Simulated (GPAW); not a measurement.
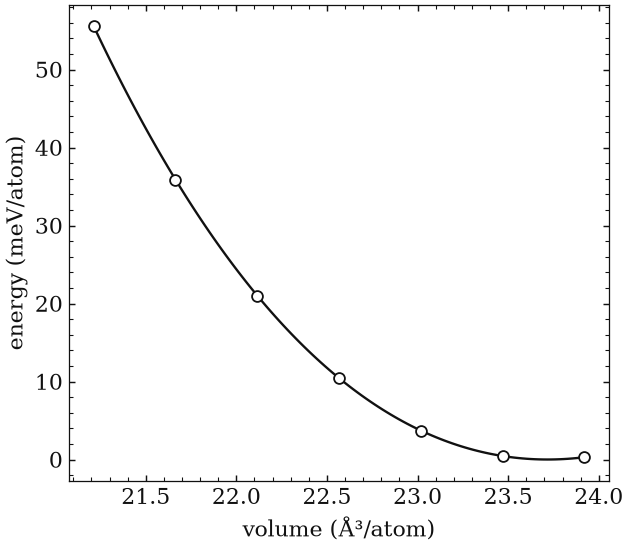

The figure shows the energy against volume.

Calculation (GPAW 26.7.0): PAW DFT in plane waves, on a grid or in atomic orbitals, no spin polarisation; energies at scaled volumes of the given cell, shape and fractions fixed, counted from the fit's minimum, third-order Birch-Murnaghan fit. Level: PBE.

For which of these solids was it computed?
A. TaC, Fm-3m (No. 225)
B. Sr, Fm-3m (No. 225)
C. GeSe, Pnma (No. 62)

C, GeSe: energy from 0.29 meV/atom to 55.55 meV/atom, V0 23.72 Å³/atom, B0 54.6 GPa. The others give: Sr, energy from 0.03 meV/atom to 12.63 meV/atom, V0 55.05 Å³/atom, B0 11.7 GPa; TaC, energy from 0.05 meV/atom to 84.57 meV/atom, V0 11.23 Å³/atom, B0 323 GPa.

For GeSe, limits of the calculation: coarse k mesh; grid eggbox errors; the atomic fractions, and in a volume scan the shape, are frozen while scaling, which makes layered, chain and framework solids too stiff.

For TaC, limits of the calculation: grid eggbox errors.

Time and hardware: 3 timed runs behind this (PBE equation of state) took 70 s to 32 min of wall time each, on one thread of Arm Neoverse V1 or Intel Xeon Platinum 8488C (Sapphire Rapids). The hosts were shared with other jobs, which can slow a run.
